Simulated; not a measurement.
## InSe: a failed or faulty run and its cure

System: InSe (P1, 4 atoms in the cell).
Method of run A: DFT, PBEsol, plane waves, PAW.

The structure derives from an entry of the Crystallography Open Database. Text and figures count atoms from 1; the logs count them from 0 in places.

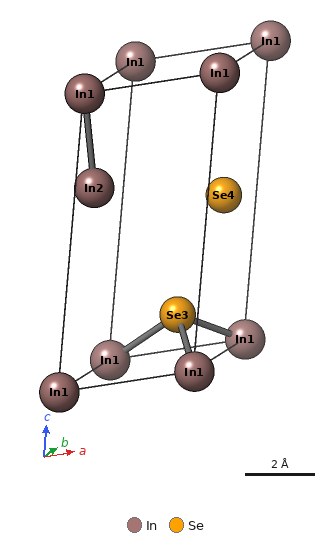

Fig. 1: The input geometry (ball-and-stick view of the cell of the calculation, set on other vectors, seen slightly off an axis; atoms are numbered from 1 in the order of the input). Near neighbours in the crystal (not all of them lie inside the picture): In has 1 In at 2.78 Å and 3 Se at 2.64 to 2.65 Å; Se has 3 In at 2.64 to 2.65 Å.

### Input, run A
```yaml
crystal:
  lattice:
    - [2.0043871558, 1.157233464, 8.4291937982]
    - [-2.0043871558, 1.157233464, 8.4291937982]
    - [0.0, -2.3144669279, 8.4291937982]
  atoms:
    - { symbol: In, position: [-0.023643355, 0.0260291622, 0.0011929036] }
    - { symbol: In, position: [0.1359431406, 0.0860525794, 0.11099786] }
    - { symbol: Se, position: [0.5939949065, 0.6407041795, 0.617349543] }
    - { symbol: Se, position: [0.8513558199, 0.8049635667, 0.8281596933] }
basis:
  ecutwfc: 420
kpoints:
  mp_grid: { grid: [12, 12, 12] }
hamiltonian:
  xc: pbesol
scf:
  occupations: { method: gaussian, width: 0.03 }
  max_iter: 50
output:
  forces: true
  eigenvalues: true
  stress: true
magnetization:
  spin_polarized: [1, 2]
```

Command:
```bash
dft run input.yaml --threads 2 --pin off --max-ram 5120MiB --backend cpu --events-out ev --progress --plain --runs-dir out
```

Hardware: 2 threads of Intel Xeon (Granite Rapids), 192 GiB of memory available, shared host.

### Output (run A)
```
Error: YAML parse error: error: line 25 column 19: expected string scalar
  --> <input>:25:19
   |
23 |   stress: true
24 | magnetization:
25 |   spin_polarized: [1, 2]
   |                   ^ expected string scalar
```

Q: Diagnose this run and give a change of the input that cures it.

A: This input holds a deliberate fault: a value of the wrong type (`magnetization.spin_polarized`). The program refused the input: “YAML parse error: error: line 25 column 19: expected string scalar --> <input>:25:19 | 23 | stress: true 24 | magnetization: 25 | spin_polarized: [1, 2] | ^ expected string scalar”

A run of the same system that converges differs from this input as follows (lines with − go, lines with + come):
```diff
-  max_iter: 50
-magnetization:
-  spin_polarized: [1, 2]
```

### Output, shortened to warnings, some set-up lines, iterations and results (run B)
```
Basis set: ecut = 420 eV, 2309 PW (Γ), FFT grids on a1−a3, a2−a3, a3, exchange–correlation on 54×54×120 points (8 copies of the dense FFT grid, shifted against one another)
Symmetry: 1 space group operations
k-points: 868 of 1728 (time reversal used)
Initial density: superposition of atomic densities (neutral atoms: chi_scale 0, normalization atom), corrected by the library's trained network
[...]
SCF iter   1: F=—  HF=-21901.162361 eV  |F-HF|=—  |Δ(HF+E_count)|=         —  Δρ=4.17e-3  dr2=4.31e-2  ethr=1.77e-3  ⟨swp⟩=6.8  Hψ=130076  notcnv=0
SCF iter   2: F=—  HF=-21901.151248 eV  |F-HF|=—  |Δ(HF+E_count)|=   1.11e-2  Δρ=1.53e-3  dr2=2.96e-3  ethr=7.43e-5  ⟨swp⟩=2.7  Hψ=43176  notcnv=0  defer=997
SCF iter   3: F=—  HF=-21901.150836 eV  |F-HF|=—  |Δ(HF+E_count)|=   4.12e-4  Δρ=6.50e-4  dr2=6.05e-4  ethr=5.10e-6  ⟨swp⟩=2.0  Hψ=45026  notcnv=0  defer=129
SCF iter   4: F=—  HF=-21901.150902 eV  |F-HF|=—  |Δ(HF+E_count)|=   6.64e-5  Δρ=1.96e-4  dr2=5.64e-5  ethr=1.04e-6  ⟨swp⟩=2.0  Hψ=35121  notcnv=0  defer=129
SCF iter   5: F=—  HF=-21901.150938 eV  |F-HF|=—  |Δ(HF+E_count)|=   3.56e-5  Δρ=3.97e-5  dr2=2.18e-6  ethr=9.72e-8  ⟨swp⟩=2.0  Hψ=37186  notcnv=0  defer=129
SCF iter   6: F=—  HF=-21901.150941 eV  |F-HF|=—  |Δ(HF+E_count)|=   3.08e-6  Δρ=9.05e-6  dr2=1.31e-7  ethr=3.76e-9  ⟨swp⟩=2.1  Hψ=54113  notcnv=0  defer=129
SCF iter   7: F=-21901.150941 eV  HF=-21901.150941 eV  |F-HF|=1.87e-8  |Δ(HF+E_count)|=   9.48e-8  Δρ=3.42e-6  dr2=1.82e-8  ethr=1.72e-10  ⟨swp⟩=5.2  Hψ=116468  notcnv=0
SCF 1 converged in 7 iterations: F = -21901.150941 eV  dr2 = 1.82e-8
SCF converged after 7 iterations
Free energy (F): -21901.150941 eV
Harris-Foulkes:  -21901.150941 eV  (|F-HF|=1.87e-8)
Internal energy: -21901.150941 eV  (E = F + TS)
E sigma→0 (E₀):  -21901.150941 eV
Fermi energy:    7.272640 eV
--- Per-component energies (eV) ---
  E_band       = -923.138349
  E_kinetic    = 723.072228
  E_local      = -7924.822324  (includes V_loc(G=0)·N_el)
  E_nonlocal   = -448.435050
  E_hartree    = 3646.262705
  E_xc         = -632.885986
  E_vxc        = -394.975094  (∫ρ·V_xc dr)
  E_paw        = -11904.096388  (= ΣΔE_a)
  E_vpaw       = -170.509013  (= ΣTr[D̂ρ^β])
  E_aug_tail   = -0.001159  (compensation charges beyond the density's cutoff)
  E_ewald      = -5362.733673
  E_core_change = 2.488706  (= ΣΔE_core)
  E_smearing   = -0.000000  (= −TS)
  E_closure    = -0.000000  (closes the sum)
  Σ components = -21901.150941   (vs F -21901.150941, Δ=0.00e0)
--- Forces (eV/Å), atoms counted from 1 ---
  atom   1  In     0.06170784    -0.00144651     0.03133357
  atom   2  In    -0.06196059    -0.00139172    -0.03130028
  atom   3  Se     0.03808130     0.00269481    -0.00221418
  atom   4  Se    -0.03782919     0.00014368     0.00217806
  max |Σ_I F_I| component: 2.84e-6 eV/Å
--- Stress (GPa, compression-positive) ---
       -0.010410       0.039843      -0.382553
        0.039843       0.023680       0.009023
       -0.382554       0.009023      -0.075065
  P = ⅓ Tr σ = -0.0206 GPa (-0.206 kbar)
```

### The two runs side by side

```csv
quantity,run A,run B
outcome,refused,converged
free energy per atom (eV),–,−5475.2877
gap on the mesh (eV),–,0.36
pressure (GPa),–,−0.02
volume per atom (Å³),–,29.33
largest force (eV/Å),–,0.069
SCF iterations,–,7
irreducible k-points,–,868
plane waves at Γ,–,2309
```
